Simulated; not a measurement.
The coordinates of a crystal:

```cif
data_structure
_symmetry_space_group_name_H-M 'P 1'
_symmetry_Int_Tables_number 1
_cell_length_a 4.0422
_cell_length_b 4.0446
_cell_length_c 11.2038
_cell_angle_alpha 89.964
_cell_angle_beta 90.000
_cell_angle_gamma 90.000
_cell_volume 183.17
loop_
_atom_site_label
_atom_site_type_symbol
_atom_site_fract_x
_atom_site_fract_y
_atom_site_fract_z
_atom_site_occupancy
In1 In 0.50000 0.50000 0.37639 1
Se1 Se 0.50000 0.49927 0.14094 1
In2 In 0.00000 0.00000 0.87639 1
In3 In 0.00000 0.99877 0.12361 1
Se2 Se 0.00000 0.99927 0.64094 1
Se3 Se 0.00000 0.99950 0.35906 1
In4 In 0.50000 0.49877 0.62361 1
Se4 Se 0.50000 0.49950 0.85906 1
```

### Before looking at a picture, describe the arrangement of atoms.

The structure is one of InSe. Within 0.01 Å the space group is I4/mmm (No. 139), body-centred tetragonal. The cell has 8 atoms, namely 4 In, 4 Se. Each In atom has five Se and one In in a distorted octahedral arrangement (2.64 to 2.87 Å to Se, 2.77 Å to In) around it. Each Se atom is coordinated by five In in a distorted square pyramidal arrangement at 2.64 to 2.87 Å. The bonds build a three-dimensional framework.

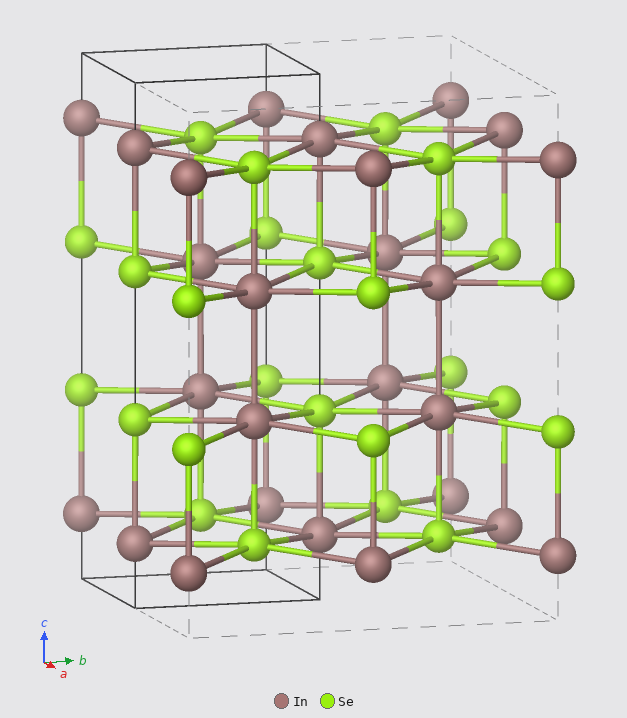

Ball-and-stick representation of a periodic structure, projected slightly off an axis. 2×2×1 cells are drawn; the solid outline is the drawn cell (a repeat of the simulation cell). Colours: indium brown, selenium green.

It derives from a structure as deposited in the Crystallography Open Database. It was relaxed with DFT PBEsol, scalar-relativistic, plane waves, PAW under a constraint or pressure on the cell, so some stress remains.

Run time: the run behind this (4 atoms in its input) took 5.9 min of wall time on one thread of Intel Xeon Platinum 8375C (Ice Lake), with a peak memory of 0.64 GiB. Launch command: `dft run input.yaml --threads 1 --pin off --max-ram 2560MiB --backend cpu --events-out ev --progress --plain --runs-dir out`. The host was shared, so the time is rough. The program was a development build.
